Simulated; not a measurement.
System: TiCl2.

Input file:

```
crystal:
  lattice:
    - [-1.7805007658, -3.0839177893, 0.0]
    - [-1.7805007658, 3.0839177893, 0.0]
    - [0.0, 0.0, -5.875]
  atoms:
    - { symbol: Ti, position: [0.0, 0.0, 0.0], spin: 1.46 }
    - { symbol: Cl, position: [0.3333333333, 0.6666666666, 0.25] }
    - { symbol: Cl, position: [0.6666666667, 0.3333333334, 0.75] }
basis:
  ecutwfc: 420
kpoints:
  mp_grid: { grid: [15, 15, 8] }
hamiltonian:
  xc: pbesol
scf:
  occupations: { method: gaussian, width: 0.1 }
output:
  forces: true
  stress: true
  eigenvalues: true
  populations: true
  write_density: true
  write_potential: true
  elf: true
  volumetric_format: npy
magnetization:
  spin_polarized: true
relax:
  adjacent_minimum: "off"
  f_tol: 0.005
  max_steps: 80
  cell: { stress_tol: 0.05 }
```

Run with:

```sh
dft run input.yaml --threads 2 --pin off --max-ram 6144MiB --backend cpu --events-out ev --progress --plain --runs-dir out
```

Below, planes, directions and counts refer to the conventional cell (a = 3.22 Å, b = 3.22 Å, c = 6.76 Å, α = 90.00°, β = 90.00°, γ = 120.00°).

The fields are those of the relaxed geometry.

Space group P-3m1; the program warned that a starting moment wasn't kept; spin-polarised, but the moments vanished.

Method: DFT PBEsol, scalar-relativistic, plane waves, PAW.

Question: Predict the valence pseudo-density and electron localisation function between the atoms.

Answer: Ti–Cl (2.44 Å): ρ is about 0.39 e/Å³ halfway; the ELF peaks at about 0.85 in the valence shell of Cl, 0.8 Å from its nucleus, and is about 0.35 at the midpoint.

Question: Metal or insulator at this level of theory?

Answer: It has no gap at the Fermi level in this calculation; for some compounds with open d or f shells that is a failure of the functional, or of the magnetic order tried, and not a property.

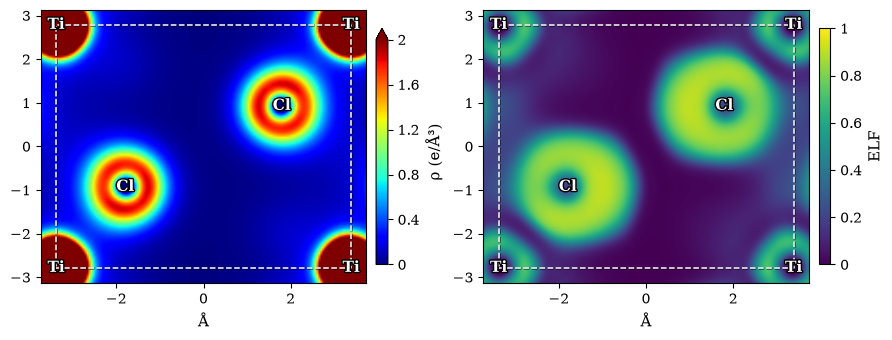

Computed valence pseudo-density and electron localisation function on the (110) plane of the conventional cell, in this order. 

Core electrons are frozen (PAW), and the valence fields are smoothed inside the atomic spheres.
